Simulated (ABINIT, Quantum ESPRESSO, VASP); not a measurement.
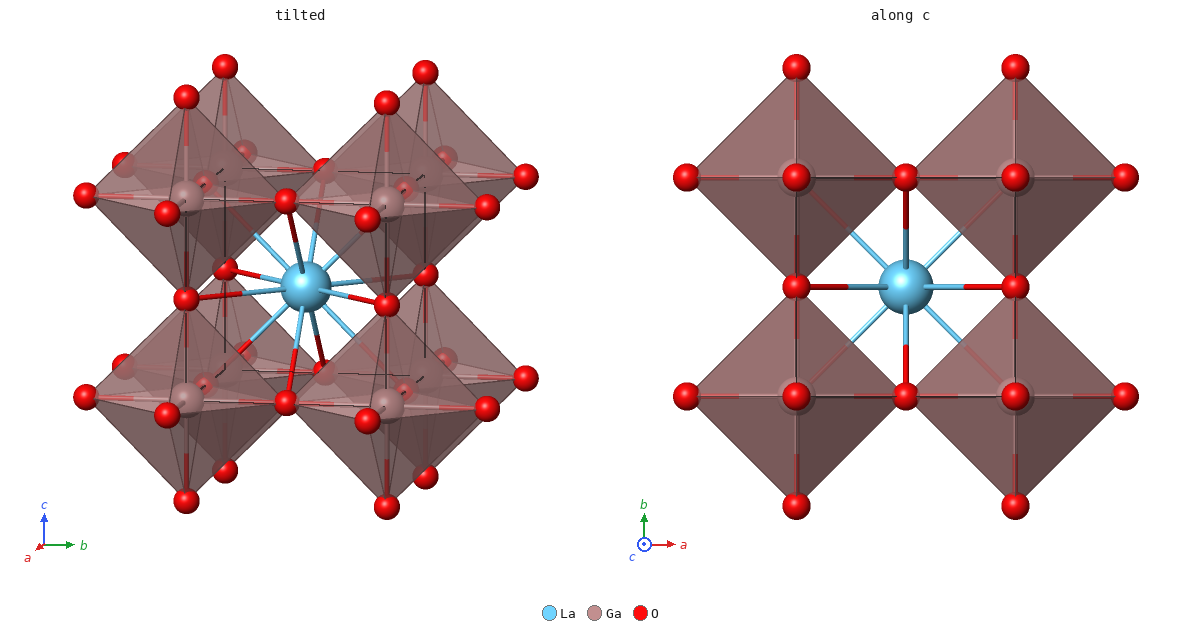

LaGaO3, cubic perovskite, space group Pm-3m (No. 221), a = 3.913 Å, b = 3.913 Å, c = 3.913 Å, α = 90.00°, β = 90.00°, γ = 90.00° (11.99 Å³/atom). Structure drawing (polyhedral), viewed slightly off an axis and along the c axis. The parallelepiped is the conventional unit cell. Some atoms of the next cells are drawn as well. The cell is a structure listed in the Materials Project. It needn't be the stable form of this composition.

The cell was scaled uniformly, at fixed shape and fractional positions, in three programs or potential sets. Alike in all runs: functional PBE; k mesh 7 × 7 × 7 on the run's cell of 5 atoms; occupations fermi-dirac, width 0.05 eV; no spin polarisation; no spin-orbit coupling.

Energies from ABINIT (JTH PAW PBE v2.0):

| volume (Å³/atom) | E − E(lowest point) (meV/atom) |
| --- | --- |
| 11.268 | 30.89 |
| 11.508 | 14.12 |
| 11.747 | 4.04 |
| 11.987 | 0.00 |
| 12.227 | 1.33 |
| 12.467 | 7.54 |
| 12.706 | 18.07 |

What equilibrium volume and bulk modulus do these points give?

Answer. V0 = 12.04 Å³/atom (a0 = 3.920 Å), B0 = 176 GPa and B0′ = 4.4. V0 lies 0.5 % above the volume of the cell as given.

The same fit in all programs:

| program | V0 (Å³/atom) | a0 (Å) | B0 (GPa) | B0′ |
| --- | --- | --- | --- | --- |
| ABINIT (JTH PAW PBE v2.0) | 12.04 | 3.920 | 176 | 4.4 |
| VASP (PBE potentials, release 64 La, Ga_d, O) | ? | ? | ? | ? |
| Quantum ESPRESSO (SSSP 1.3 efficiency) | 12.02 | 3.917 | 177 | 4.4 |

What does VASP (PBE potentials, release 64 La, Ga_d, O) give?

Answer. V0 = 12.03 Å³/atom, a0 = 3.918 Å, B0 = 175 GPa and B0′ = 4.4. The other rows span 12.02 to 12.04 Å³/atom and 176 to 177 GPa.

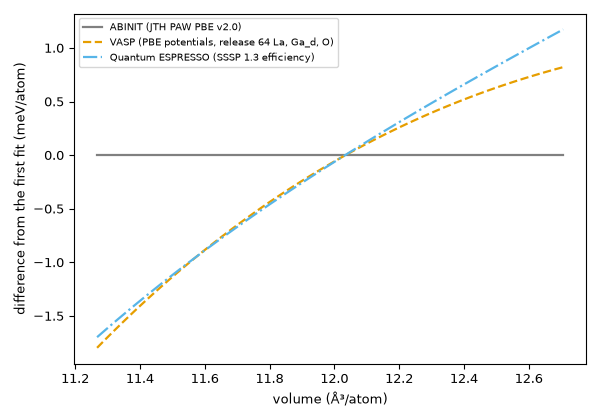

Each fitted curve, counted from its own minimum, less that of ABINIT (JTH PAW PBE v2.0). With one functional throughout, the spread comes from potentials, basis sets and numerical settings; B0′ is uncertain by a few tenths over so narrow a range.

Wall times with 5 atoms in the input: PBE equation of state in Quantum ESPRESSO, 19 min on one thread of Arm Neoverse V2. The times give a sense of scale. The hosts were shared, so the times are rough. Quantum ESPRESSO was version 7.5.
